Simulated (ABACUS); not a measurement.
**AgI: band-structure run (part 1 of 2)**

- system: AgI (F-43m, 2 atoms in the cell)
- method: Kohn-Sham DFT of a periodic cell, PBEsol, SPMS ONCV 1.0 PBE, no spin polarisation (ABACUS 3.10.1)

The structure derives from an entry of the Crystallography Open Database. It belongs to a series of runs on one base structure; here: bands on the converged density.

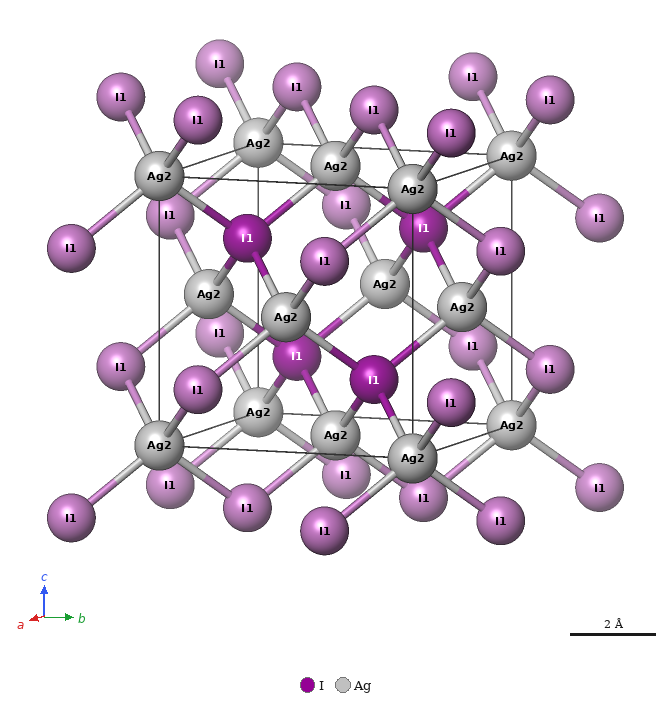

*The input geometry (ball-and-stick view of the cell 4 times as large as that of the calculation, set on its symmetry axes, seen slightly off an axis; neighbours outside the cell are drawn fainter; atoms are numbered from 1 in the order of the input).*

Near neighbours in the crystal (not all of them lie inside the picture): I has 4 Ag at 2.80 Å; Ag has 4 I at 2.80 Å.

### Key numbers

- outcome: converged
- space group (tolerance 0.01 Å): F-43m (216)
- electrons treated: 26
- Fermi energy of the self-consistent step: 6.546 eV
- gap on the band path: 1.17 eV
- hardware: 4 threads of AMD EPYC (Zen 3), 16 GiB of memory available, shared host

### Input file
```
INPUT_PARAMETERS
suffix              AgI
calculation         nscf
basis_type          pw
pseudo_dir          ./
symmetry            -1
dft_functional      pbesol
ecutwfc             82.0
pseudo_rcut         10
nspin               1
nbands              23
ks_solver           dav
smearing_method     fd
smearing_sigma      0.00367493
scf_thr             1e-08
scf_nmax            100
mixing_type         broyden
mixing_beta         0.7
init_chg            file
pw_diag_thr         1e-07
out_band            1
kpar                4
```

### File STRU
```
ATOMIC_SPECIES
I 126.9045 53_I_7_2.3_2.5_pbe_n_v1.0.upf
Ag 107.8682 47_Ag_19_1.9_2.5_pbe_n_v1.0.upf

LATTICE_CONSTANT
1.8897261246

LATTICE_VECTORS
0.0000000000 3.2365000000 3.2365000000
3.2365000000 0.0000000000 3.2365000000
3.2365000000 3.2365000000 0.0000000000

ATOMIC_POSITIONS
Direct

I
0.0
1
0.7500000000 0.7500000000 0.7500000000 1 1 1

Ag
0.0
1
0.0000000000 0.0000000000 0.0000000000 1 1 1
```

### File KPT
```
K_POINTS
12
Line
0.00000000 0.00000000 0.00000000 10 // G
0.50000000 0.00000000 0.50000000 10 // X
0.50000000 0.25000000 0.75000000 10 // W
0.37500000 0.37500000 0.75000000 10 // K
0.00000000 0.00000000 0.00000000 10 // G
0.50000000 0.50000000 0.50000000 10 // L
0.62500000 0.25000000 0.62500000 10 // U
0.50000000 0.25000000 0.75000000 10 // W
0.50000000 0.50000000 0.50000000 10 // L
0.37500000 0.37500000 0.75000000 1 // K
0.62500000 0.25000000 0.62500000 10 // U
0.50000000 0.00000000 0.50000000 1 // X
```

Command:
```bash
OMP_NUM_THREADS=1 mpirun -np 4 abacus > log
```

### What the program printed
```
ABACUS v3.10.1

               Atomic-orbital Based Ab-initio Computation at UStc

 ------------------------------------------------------------------------------------

 READING GENERAL INFORMATION
                           global_out_dir = OUT.AgI/
                           global_in_card = INPUT
                               pseudo_dir = ./
                              orbital_dir =
                                    DSIZE = 4
                                    GSIZE = 1

 READING UNITCELL INFORMATION
                                    ntype = 2
                  lattice constant (Bohr) = 1.88973
              lattice constant (Angstrom) = 1

 READING ATOM TYPE 1
                               atom label = I
                      L=0, number of zeta = 1
                      L=1, number of zeta = 1
                      L=2, number of zeta = 1
             number of atom for this type = 1

 READING ATOM TYPE 2
                               atom label = Ag
                      L=0, number of zeta = 1
                      L=1, number of zeta = 1
                      L=2, number of zeta = 1
             number of atom for this type = 1

                        TOTAL ATOM NUMBER = 2
DIRECT COORDINATES
    atom                   x                   y                   z     mag                  vx                  vy                  vz
taud_I1            0.7500000000        0.7500000000        0.7500000000  0.0000        0.0000000000        0.0000000000        0.0000000000
taud_Ag1            0.0000000000        0.0000000000        0.0000000000  0.0000        0.0000000000        0.0000000000        0.0000000000

                          Volume (Bohr^3) = 457.566
                             Volume (A^3) = 67.8042

 Lattice vectors: (Cartesian coordinate: in unit of a_0)
                   +0             +3.2365             +3.2365
              +3.2365                  +0             +3.2365
              +3.2365             +3.2365                  +0
 Reciprocal vectors: (Cartesian coordinate: in unit of 2 pi/a_0)
            -0.154488           +0.154488           +0.154488
            +0.154488           -0.154488           +0.154488
            +0.154488           +0.154488           -0.154488
 The esolver type has been set to : ksdft_pw

                PAO radial cut off (Bohr) = 10

 Read in pseudopotential file is 53_I_7_2.3_2.5_pbe_n_v1.0.upf
                     pseudopotential type = NC
          exchange-correlation functional = PBE
                 nonlocal core correction = 1
                        valence electrons = 7
                                     lmax = 2
                           number of zeta = 2
                     number of projectors = 6
                           L of projector = 0
                           L of projector = 0
                           L of projector = 1
                           L of projector = 1
                           L of projector = 2
                           L of projector = 2
 XC functional updated to : pbesol
          exchange-correlation functional = PBESOL
                PAO radial cut off (Bohr) = 10

 Read in pseudopotential file is 47_Ag_19_1.9_2.5_pbe_n_v1.0.upf
                     pseudopotential type = NC
          exchange-correlation functional = PBE
                 nonlocal core correction = 1
                        valence electrons = 19
                                     lmax = 2
                           number of zeta = 4
                     number of projectors = 6
                           L of projector = 0
                           L of projector = 0
                           L of projector = 1
                           L of projector = 1
                           L of projector = 2
                           L of projector = 2
 XC functional updated to : pbesol
          exchange-correlation functional = PBESOL
     initial pseudo atomic orbital number = 14

 SETUP THE ELECTRONS NUMBER
             electron number of element I = 7
       total electron number of element I = 7
            electron number of element Ag = 19
      total electron number of element Ag = 19
            AUTOSET number of electrons:  = 26
                           occupied bands = 13
                                   NBANDS = 23
                                   NLOCAL = 18

%%%%%%%%%%%%%%%%%%%%%%%%%%%%%%%%%%%%%%%%%%%%%%%%%%%%%%%%%%%%%%%%%%%%%%%%%%%%%%%%%%%%%%%%%%%%%%%%%%%%%%%%%%
 Warning: the number of valence electrons in pseudopotential > 11 for Ag: [Kr] 4d10 5s1
 Pseudopotentials with additional electrons can yield (more) accurate outcomes, but may be less efficient.
 If you're confident that your chosen pseudopotential is appropriate, you can safely ignore this warning.
%%%%%%%%%%%%%%%%%%%%%%%%%%%%%%%%%%%%%%%%%%%%%%%%%%%%%%%%%%%%%%%%%%%%%%%%%%%%%%%%%%%%%%%%%%%%%%%%%%%%%%%%%%

 SETUP THE PLANE WAVE BASIS
 energy cutoff for charge/potential (unit:Ry) = 328
            fft grid for charge/potential = [ 50, 50, 50 ]
                        fft grid division = [ 1, 1, 1 ]
        big fft grid for charge/potential = [ 50, 50, 50 ]
                                     nbxx = 125000
                                     nrxx = 125000

 SETUP PLANE WAVES FOR CHARGE/POTENTIAL
                    number of plane waves = 45863
                         number of sticks = 1675

 PARALLEL PW FOR CHARGE/POTENTIAL
     PROC   COLUMNS(POT)             PW
        1           1675          45863
 --------------- sum -------------------
        1           1675          45863
                            number of |g| = 418
                                  max |g| = 29.6661
                                  min |g| = 0

----------- Double Check Mixing Parameters Begin ------------
mixing_type: broyden
mixing_beta: 0.7
mixing_gg0: 1
mixing_gg0_min: 0.1
mixing_ndim: 8
----------- Double Check Mixing Parameters End ------------

 SETUP K-POINTS
                                    nspin = 1
                                   nkstot = 102
K-POINTS DIRECT COORDINATES
 KPOINTS    DIRECT_X    DIRECT_Y    DIRECT_Z  WEIGHT
       1  0.00000000  0.00000000  0.00000000  1.0000
       2  0.05000000  0.00000000  0.05000000  1.0000
       3  0.10000000  0.00000000  0.10000000  1.0000
       4  0.15000000  0.00000000  0.15000000  1.0000
       5  0.20000000  0.00000000  0.20000000  1.0000
       6  0.25000000  0.00000000  0.25000000  1.0000
       7  0.30000000  0.00000000  0.30000000  1.0000
       8  0.35000000  0.00000000  0.35000000  1.0000
       9  0.40000000  0.00000000  0.40000000  1.0000
      10  0.45000000  0.00000000  0.45000000  1.0000
      11  0.50000000  0.00000000  0.50000000  1.0000
      12  0.50000000  0.02500000  0.52500000  1.0000
      13  0.50000000  0.05000000  0.55000000  1.0000
      14  0.50000000  0.07500000  0.57500000  1.0000
      15  0.50000000  0.10000000  0.60000000  1.0000
      16  0.50000000  0.12500000  0.62500000  1.0000
      17  0.50000000  0.15000000  0.65000000  1.0000
      18  0.50000000  0.17500000  0.67500000  1.0000
      19  0.50000000  0.20000000  0.70000000  1.0000
      20  0.50000000  0.22500000  0.72500000  1.0000
      21  0.50000000  0.25000000  0.75000000  1.0000
      22  0.48750000  0.26250000  0.75000000  1.0000
      23  0.47500000  0.27500000  0.75000000  1.0000
      24  0.46250000  0.28750000  0.75000000  1.0000
      25  0.45000000  0.30000000  0.75000000  1.0000
      26  0.43750000  0.31250000  0.75000000  1.0000
      27  0.42500000  0.32500000  0.75000000  1.0000
      28  0.41250000  0.33750000  0.75000000  1.0000
      29  0.40000000  0.35000000  0.75000000  1.0000
      30  0.38750000  0.36250000  0.75000000  1.0000
[... 72 further k points ...]

           k-point number in this process = 26
       minimum distributed K point number = 25

[... K-POINTS CARTESIAN COORDINATES: 26 rows ...]

[... K-POINTS DIRECT COORDINATES: 26 rows ...]

 SETUP PLANE WAVES FOR WAVE FUNCTIONS
     energy cutoff for wavefunc (unit:Ry) = 82
              fft grid for wave functions = [ 50, 50, 50 ]
                    number of plane waves = 6855
                         number of sticks = 475

 PARALLEL PW FOR WAVE FUNCTIONS
     PROC   COLUMNS(POT)             PW
        1            475           6855
 --------------- sum -------------------
        1            475           6855

 SETUP NONLOCAL PSEUDOPOTENTIALS IN PLANE WAVE BASIS
 I non-local projectors:
 projector 1 L=0
 projector 2 L=0
 projector 3 L=1
 projector 4 L=1
 projector 5 L=2
 projector 6 L=2
 Ag non-local projectors:
 projector 1 L=0
 projector 2 L=0
 projector 3 L=1
 projector 4 L=1
 projector 5 L=2
 projector 6 L=2
      TOTAL NUMBER OF NONLOCAL PROJECTORS = 36

 Init Non-Local PseudoPotential table :
 Init Non-Local-Pseudopotential done.

                                     npwx = 5781

 Make real space PAO into reciprocal space.
       max mesh points in Pseudopotential = 1001
     dq(describe PAO in reciprocal space) = 0.01
                                    max q = 1091

 number of pseudo atomic orbitals for I is 2
WARNING: norm of atomic wavefunction # 2 of atomic type I is 0.999992, renormalized
```
